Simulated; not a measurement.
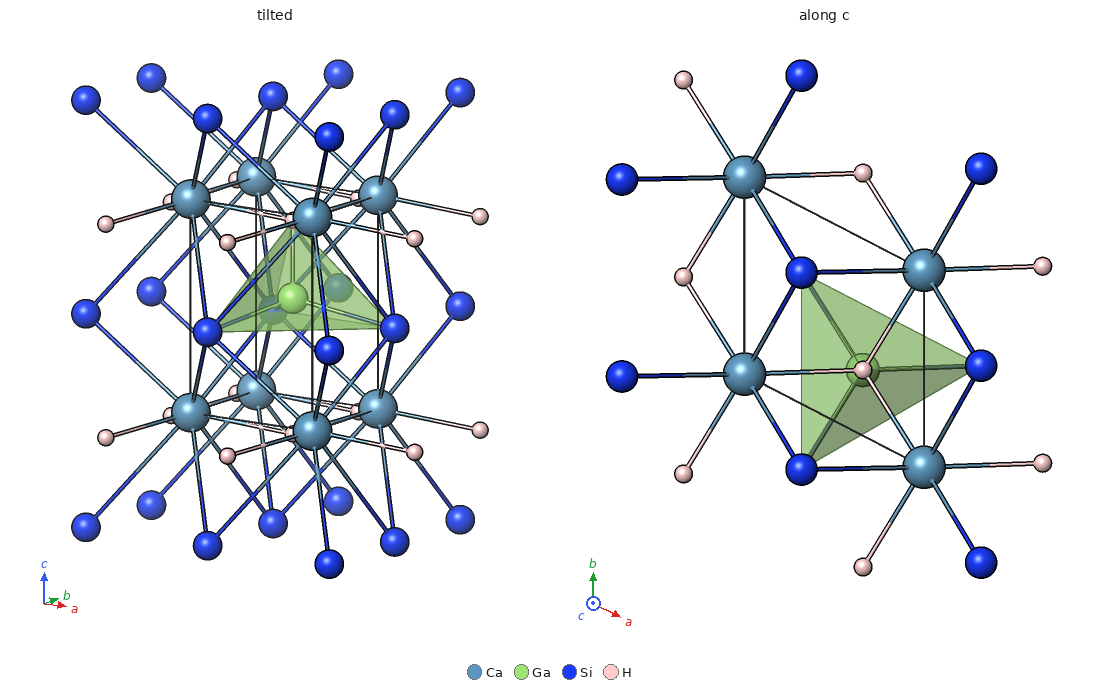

The figure gives a polyhedral picture of the atoms, viewed slightly off an axis and along the c axis. The wireframe shows the unit cell. Some neighbours outside the box are added.

CaGaSiH, a = 4.07 Å, b = 3.96 Å, c = 4.75 Å, α = 90.00°, β = 90.00°, γ = 117.40°.

Theory: DFT, HSE06, plane waves, PAW. Numerical settings: cutoff 420 eV, k-grid 6×6×4, Fermi-Dirac smearing of 0.02 eV, no spin polarisation.

> Metal or not?

A semiconductor at this level, with a gap of 0.52 eV, indirect; the smallest direct gap is 1.55 eV.

> Would the cell expand or shrink if it could?

The computed pressure is 0.8 GPa (compressed: it would expand). The stress isn't hydrostatic: its largest component is 3.6 GPa in size.

The model was built from a structure based on an entry of the Crystallography Open Database. The cell was then strained or its atoms displaced on purpose. It was run through an electronic-structure code as a DFT input.

Cost: the HSE06 single point behind this (4 atoms in its input) needed 3.6 min (wall time) on 4 threads of Arm Neoverse N1, with a peak memory of 2.9 GiB. The host was shared with other jobs. The program was a development build.
